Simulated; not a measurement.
## VO (space group Fm-3m, No. 225): the states at the Fermi level

```yaml
crystal:
  lattice:
    - [0.00000, 2.03550, 2.03550]
    - [2.03550, 0.00000, 2.03550]
    - [2.03550, 2.03550, 0.00000]
  atoms:
    - { symbol: V, position: [0.50000, 0.50000, 0.50000] }
    - { symbol: O, position: [0.00000, 0.00000, 0.00000] }
```

The calculation used DFT PBE, scalar-relativistic, plane waves, PAW; levels and slopes on a dense k mesh at the converged density. Started with collinear moments, which vanished: the result is non-magnetic and both spins have the same bands. The levels come from a k mesh of 34×34×34 points. The geometry was not relaxed (residual pressure 24 GPa). Sheets, masses and frequencies are those of this strained cell.

Part 1: The sheets

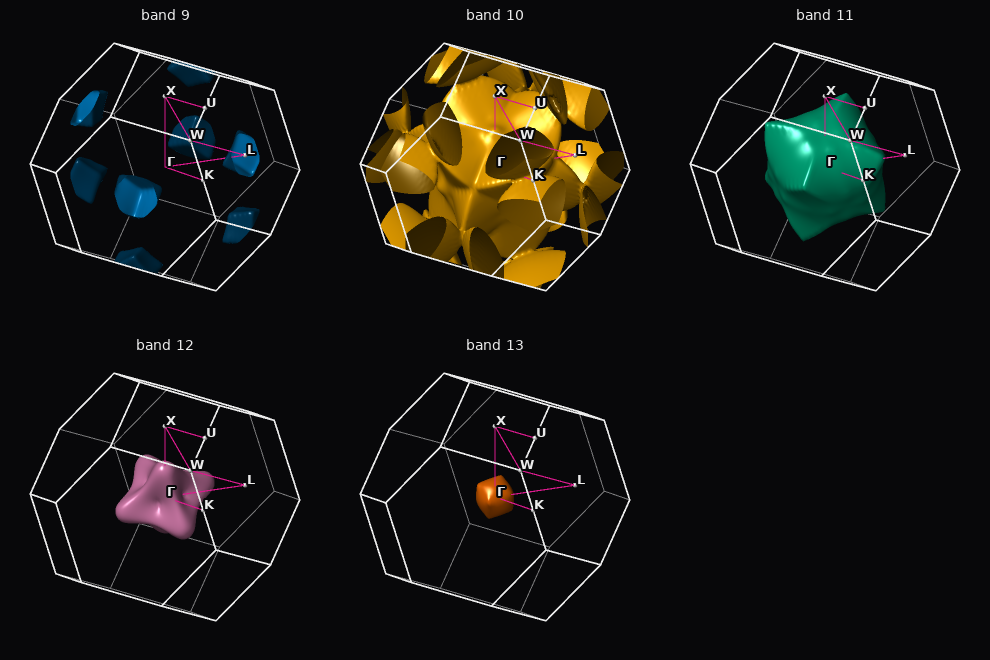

The figure shows the computed Fermi surface of this crystal. Each panel holds one band. The brighter face of a sheet looks towards empty states.

**Summarise the topology of this Fermi surface.**

Five bands cross the Fermi level; this is a three-dimensional metal.

Band 9: four hole pockets centred at L (each 0.48 % of the zone).
Band 10: a multiply connected open sheet, with filled and empty regions both running through the repeated zones in all directions (the band is filled at Γ and empty at X and L).
Band 11: one electron pocket centred at Γ (13 % of the zone).
Band 12: one electron pocket centred at Γ (3.1 % of the zone).
Band 13: one electron pocket centred at Γ (0.45 % of the zone).
A pocket cut by a face of the zone is counted once with the part on the opposite face.

**How large are the density of states and the plasma frequency?**

The density of states at the Fermi level is 2.1 states/eV per primitive cell. The intraband plasma frequency is 8.6 eV in all directions.

Part 2: Weight on the atoms

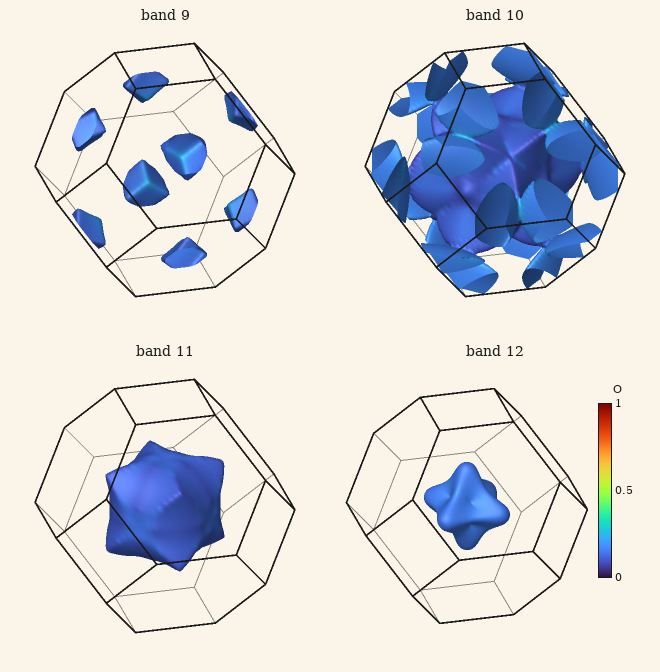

Fermi surface of this crystal (the four sheets of greatest area among five bands), coloured by the weight of the states on O (Voronoi cells).

**On which elements do the states at the Fermi level lie?**

Band 9: V (84 %) and O (16 %). Band 10: V (85 %) and O (15 %). Band 11: V (88 %) and O (12 %). Band 12: V (84 %) and O (16 %).

Part 3: Cuts and bands

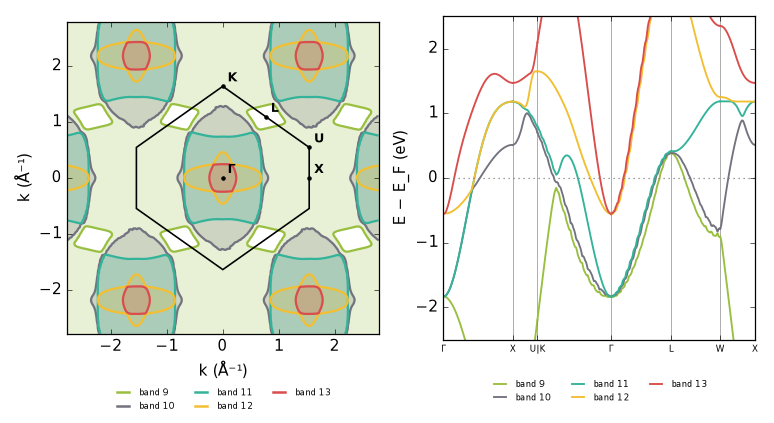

This crystal: cut through the Fermi surface in the plane through Γ, X and L, filled states shaded, and the bands that cross the Fermi level.

**Give each band's level at the labelled points, in eV from the Fermi level.**

```csv
band,Γ,X,L
band 9,−1.83,below,+0.39
band 10,−1.83,+0.51,+0.39
band 11,−1.83,+1.18,+0.41
band 12,−0.56,+1.18,above
band 13,−0.56,+1.47,above
```

Negative values are filled states; "above" and "below" lie outside the plotted window.

Part 4: Speeds

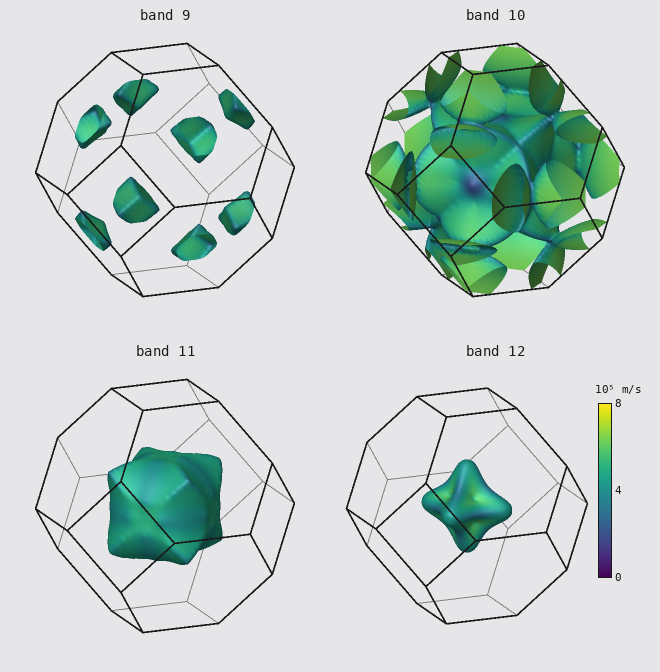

Fermi surface of this crystal (the four sheets of greatest area among five bands), coloured by the Fermi speed.

**Give the range and mean of the Fermi speed for each band.**

Band 9: 3.7 to 5.5 × 10⁵ m/s over most of the sheet, 4.7 × 10⁵ m/s on average over states. Band 10: 3.3 to 6.2 × 10⁵ m/s over most of the sheet, 5.0 × 10⁵ m/s on average over states. Band 11: 3.9 to 5.1 × 10⁵ m/s over most of the sheet, 4.5 × 10⁵ m/s on average over states. Band 12: 3.3 to 5.8 × 10⁵ m/s over most of the sheet, 4.4 × 10⁵ m/s on average over states.

**Which of these bands adds most to the density of states at the Fermi level?**

Band 10, with 1.4 of 2.1 states/eV per cell.

No Hubbard term was used, so a compound that is really a magnetic or Mott insulator can come out metallic. Necks and pockets thinner than about two mesh steps aren't resolved, so separate pockets may in truth be joined.

The run (self-consistency and the dense mesh) took 51 s on 1 thread of Arm Neoverse V1, on a shared host, peak memory 0.5 GiB.
